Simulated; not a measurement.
```
K Mn F
1.0
     4.15452    0.00000    0.00000
     0.00000    4.15452    0.00000
     0.00000    0.00000   13.20523
K Mn F
4 2 8
Direct
  0.00000 0.00000 0.35460
  0.50000 0.50000 0.85460
  0.50000 0.50000 0.14540
  0.00000 0.00000 0.64540
  0.00000 0.00000 0.00000
  0.50000 0.50000 0.50000
  0.00000 0.00000 0.15976
  0.50000 0.50000 0.65976
  0.50000 0.50000 0.34024
  0.00000 0.00000 0.84024
  0.00000 0.50000 0.00000
  0.50000 0.00000 0.50000
  0.50000 0.00000 0.00000
  0.00000 0.50000 0.50000
```

Space group I4/mmm; the calculation finds a residual pressure of about 4 GPa at this fixed cell; spin-polarised. Net moment 5.0 μB in the 7-atom cell of the calculation; other magnetic orders weren't tried. Effective Hubbard U: 3.9 eV on Mn d. The cell comes from a database of computed structures, not from a measurement.

Level of theory: DFT PBE+U, scalar-relativistic, plane waves, PAW.

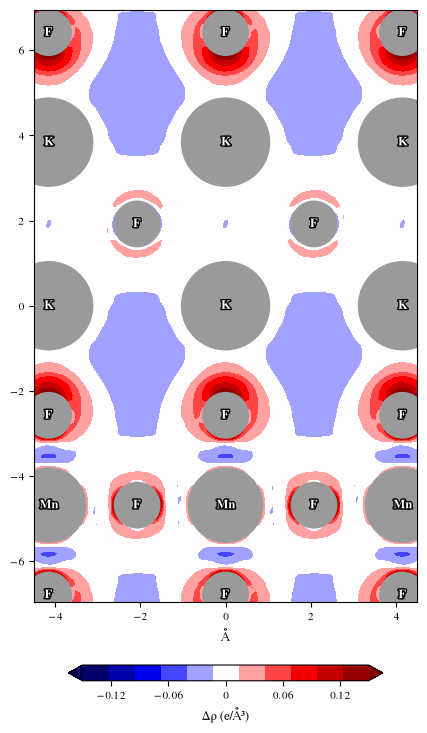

K$_{2}$MnF$_{4}$. Density of the crystal less the densities of its K sublattice and of the rest (Mn and F), each computed alone with the atoms in place (the rest with spin, the K sublattice without): a map on the (100) plane of the conventional cell, with grey discs over the atomic cores. Cores are masked to 1.0 Å (K), 0.9 Å (Mn) and 0.6 Å (F).

Core electrons are frozen (PAW), so the fields are smoothed inside the atomic spheres.

**Which way does charge flow, and where does it go?**

Over the whole cell, outside the masked cores, the largest gain lies at the edge of the masked core of F, and the largest loss, 0.05 e/Å³, lies 1.0 Å from a fluorine nucleus and 1.2 Å from a manganese one.
About 0.4 e is rearranged for each K atom.
By Bader's partition K carries +0.88 e, so it gives electrons to the rest.

**What is E(crystal) − E(K sublattice) − E(rest) for each K atom?**

E(crystal) − E(K sublattice) − E(rest) is −5.8 eV for each K atom (negative: bound). The references are the frozen sublattices, not the elements, so this isn't a formation energy. A moment in a sublattice run without spin would make it less negative.

Run times: 86 s (whole crystal), 64 s (the rest) and 9.7 s (sublattice K), on 2 threads of Arm Neoverse N1 (shared host).
